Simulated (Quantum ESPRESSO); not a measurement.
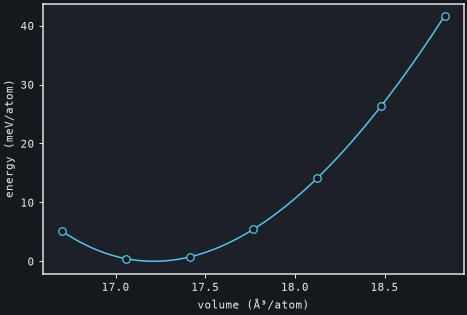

The plot gives the computed energy against volume.

Calculation (Quantum ESPRESSO 7.5): plane-wave DFT, no spin polarisation; energies at scaled volumes of the given cell, shape and fractions fixed, counted from the fit's minimum, third-order Birch-Murnaghan fit. Level: LDA.

**For which of these solids was it computed?**
A. CuAu, P4/mmm (No. 123)
B. BaO, Fm-3m (No. 225)
C. SnO, P4/nmm (No. 129)

C, SnO: energy from 0.44 meV/atom to 41.66 meV/atom, V0 17.21 Å³/atom, B0 102 GPa. The others give: BaO, energy from 0.01 meV/atom to 32.50 meV/atom, V0 20.35 Å³/atom, B0 85.7 GPa; CuAu, energy from 0.48 meV/atom to 93.31 meV/atom, V0 13.79 Å³/atom, B0 194 GPa.

For CuAu, limits of the calculation: spin-orbit coupling left out, heavy elements; the atomic fractions, and in a volume scan the shape, are frozen while scaling, which makes layered, chain and framework solids too stiff.

For SnO, limits of the calculation: the atomic fractions, and in a volume scan the shape, are frozen while scaling, which makes layered, chain and framework solids too stiff.

Timing: 3 timed runs behind this (LDA equation of state; inputs of 2 to 4 atoms) took 45 s to 4.4 min of wall time each, on 2 MPI ranks of AMD EPYC 9R45 (Zen 5) or Intel Xeon Platinum 8488C (Sapphire Rapids). Launch command: `OMP_NUM_THREADS=1 mpirun -n 2 pw.x -nk 2 -in pw.in > pw.out`. The hosts were shared with other jobs, which can slow a run.
